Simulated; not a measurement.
Consider RhI3.

Input

```
crystal:
  lattice:
    - [3.3887900124, -5.8705733041, -0.0014773206]
    - [3.3887900124, 5.8705733041, -0.0014773206]
    - [-2.0715472272, 0.0, 6.3815568084]
  atoms:
    - { symbol: Rh, position: [0.8334585724, 0.1665414276, 0.0] }
    - { symbol: Rh, position: [0.1665414276, 0.8334585724, 0.0] }
    - { symbol: I, position: [0.9219994404, 0.5714429621, 0.2351852973] }
    - { symbol: I, position: [0.0780005596, 0.4285570379, 0.7648147027] }
    - { symbol: I, position: [0.4285570379, 0.0780005596, 0.7648147027] }
    - { symbol: I, position: [0.5714429621, 0.9219994404, 0.2351852973] }
    - { symbol: I, position: [0.2217991284, 0.2217991284, 0.2381471112] }
    - { symbol: I, position: [0.7782008716, 0.7782008716, 0.7618528888] }
kpoints:
  mp_grid: { grid: [4, 4, 4] }
hamiltonian:
  xc: r2scan
  dispersion: rvv10
scf:
  occupations: { method: fermi_dirac, width: 0.02 }
relax:
  f_tol: 0.005
  cell: {}
output:
  write_density: true
  write_potential: true
  elf: true
  volumetric_format: npy
```

Run with:

```sh
dft run input.yaml --threads 4 --pin off --max-ram 5529MiB --backend cpu --events-out ev --progress --plain --runs-dir out
```

Below, planes, directions and counts refer to the conventional cell (a = 6.80 Å, b = 11.77 Å, c = 6.84 Å, α = 90.00°, β = 107.88°, γ = 90.00°).

The fields are those of the relaxed geometry.

Space group C2/m; a cell that goes back to a database of computed crystals (as listed there, or changed since), not necessarily the ambient phase; started from the database structure prototype, which need not be the ambient phase; computed without spin polarisation.

The calculation used an electronic-structure code, DFT, r2SCAN+rVV10, plane waves, PAW.

Question: What can the converged valence pseudo-density and electron localisation function tell about the bonding?

Answer: Rh–I (2.67 Å): ρ is about 0.47 e/Å³ halfway; the ELF is about 0.55 at the midpoint.

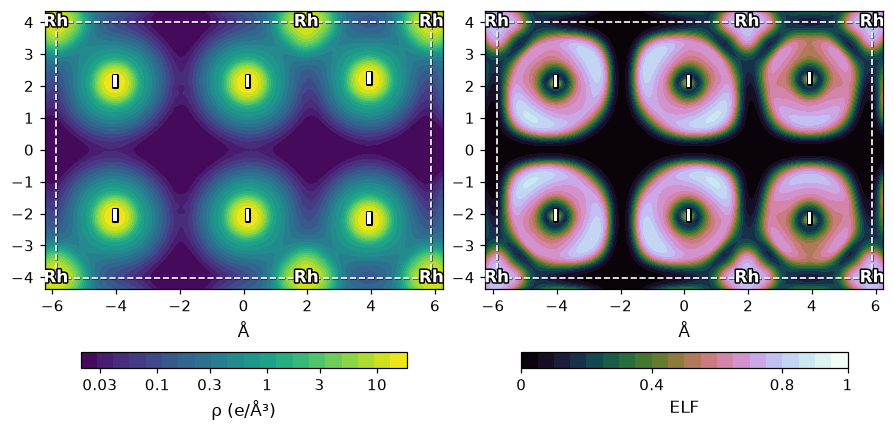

Computed valence pseudo-density and electron localisation function on the (101̄) plane of the conventional cell, in this order. 

The density is the valence pseudo-density of a PAW calculation; it isn't the true density close to the nuclei.

The r2SCAN+rVV10 relaxation behind this (8 atoms in its input) took 4.8 min of wall time on 4 threads of Arm Neoverse N1, with a peak memory of 1.9 GiB. The host was shared with other jobs. The program was a development build.
